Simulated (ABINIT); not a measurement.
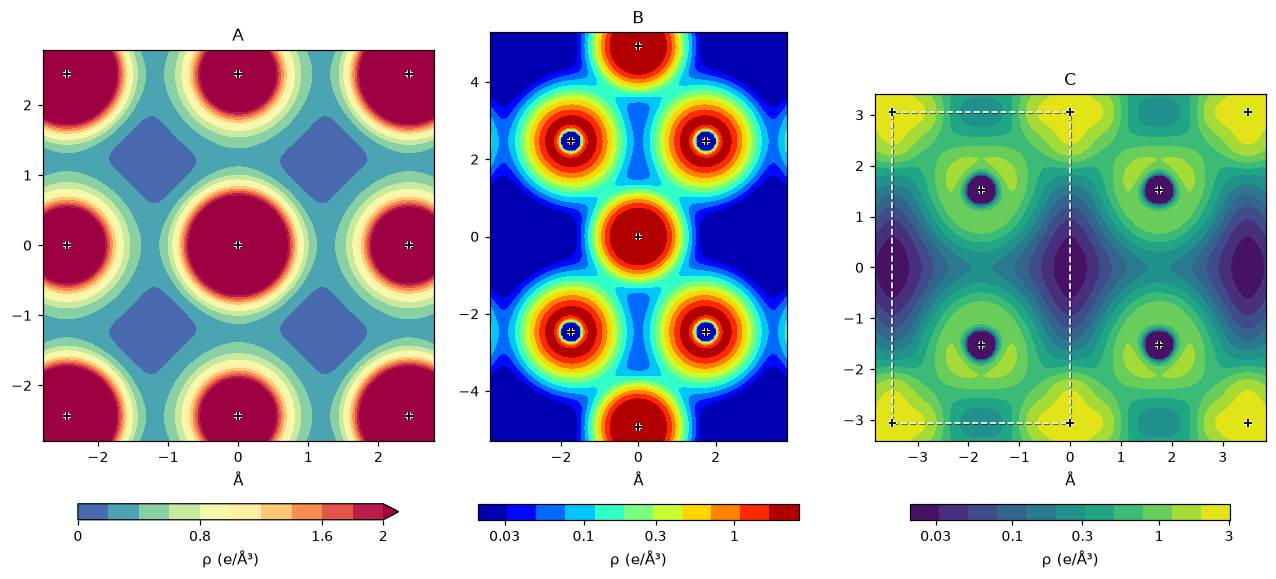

The valence pseudo-density of 3 systems, each on a plane through atoms (crosses mark nuclei in the plane).

Theory: Kohn-Sham DFT of a periodic cell, r2SCAN, JTH PAW PBE v2.0 (ABINIT 10.8.3).

System 1: SrCl2, the (011) plane of the conventional cell. Space group Fm-3m.

System 2: YN, the (100) plane of the conventional cell. Space group Fm-3m; computed pressure about 4 GPa in this cell.

System 3: PtS, the (100) plane of the conventional cell. Space group P4₂/mmc; a structure from a database of computed crystals, not necessarily the ambient phase.

```cif
data_structure
_symmetry_space_group_name_H-M 'P 1'
_symmetry_Int_Tables_number 1
_cell_length_a 3.4945
_cell_length_b 3.4945
_cell_length_c 6.1163
_cell_angle_alpha 90.000
_cell_angle_beta 90.000
_cell_angle_gamma 90.000
_cell_volume 74.69
loop_
_atom_site_label
_atom_site_type_symbol
_atom_site_fract_x
_atom_site_fract_y
_atom_site_fract_z
_atom_site_occupancy
Pt1 Pt 0.00000 0.50000 0.00000 1
Pt2 Pt 0.50000 0.00000 0.50000 1
S1 S 0.00000 0.00000 0.25000 1
S2 S 0.00000 0.00000 0.75000 1
```

**Which map belongs to which system?**

Panel A is system 2, YN: the plane holds Y and N. Y–N (2.44 Å): ρ at the midpoint is about 0.34 e/Å³. Panel B is system 1, SrCl2: the plane holds Sr and Cl. Sr–Cl (3.02 Å): the density is about 0.14 e/Å³ at the midpoint. Panel C is system 3, PtS: the plane holds Pt and S. Pt–S (2.32 Å): ρ is about 0.7 e/Å³ halfway.

Cost: 3 timed runs behind this (r2SCAN band structure; inputs of 2 to 4 atoms) took 3.4 to 13 min of wall time each, on 1 to 4 threads or MPI ranks of various Arm Neoverse and Intel Xeon processors. Launch command of the longest: `abinit run.abi > log 2>&1`. The hosts were shared with other jobs.
